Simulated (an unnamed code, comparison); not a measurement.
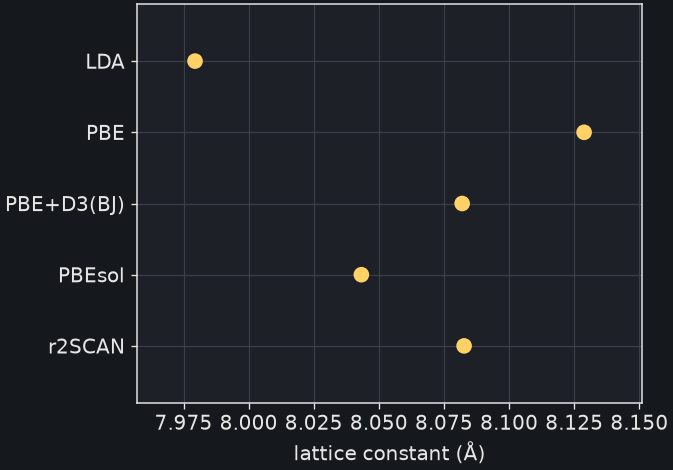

The plot gives the lattice constant b (Pnma, standard setting) of SrNbO₃ (orthorhombic perovskite), space group Pnma (No. 62) by several levels of theory; the measured value is left out.

Computed with the unnamed code: density functional and related methods for the ideal system with static nuclei, beside a published experiment.

The measurement: diffraction, earlier report; polycrystal.

Settings: LDA: 420 eV, k mesh 6×6×6, own relaxed cell; PBE: 420 eV, k mesh 6×6×6, own relaxed cell; PBE+D3(BJ): 420 eV, k mesh 6×6×6, own relaxed cell; PBEsol: 420 eV, k mesh 6×6×6, own relaxed cell; r2SCAN: 500 eV, k mesh 6×6×6, own relaxed cell.

What does the experiment give, and which level comes nearest?

The measured value is 8.0684 Å. About equally near: PBE+D3(BJ); r2SCAN. From nearest to farthest: PBE+D3(BJ) 8.082 (+0.2 %); r2SCAN 8.083 (+0.2 %); PBEsol 8.043 (−0.3 %); PBE 8.129 (+0.7 %); LDA 7.979 (−1.1 %) (values in Å). The measurement lies within the span of the levels: LDA falls short and PBE overshoots, the usual pattern of over- and underbinding.

Keep in mind: measured value quoted from an earlier experiment; about the measurement: literature value for a polycrystal; stoichiometric perovskite phase is hard to synthesise; axes not in standard Pnma setting; about the measurement and the calculation: same quantity; the paper's doubled c axis is b in standard Pnma.

Wall time of the runs with 20 atoms in the input, where recorded: PBE single point, 10 s; PBEsol cell relaxation, 3.1 min; r2SCAN cell relaxation, 3.3 min; LDA cell relaxation, 3.4 min; PBE+D3(BJ) cell relaxation, 3.9 min; PBE cell relaxation, 5.2 min. They ran on 8 threads of Intel Xeon at 2.5 GHz (Skylake/Cascade Lake) or Intel Xeon at 2.7 GHz. This isn't a like-for-like benchmark. The hosts were shared, so the times are rough. The unnamed code was a development build.
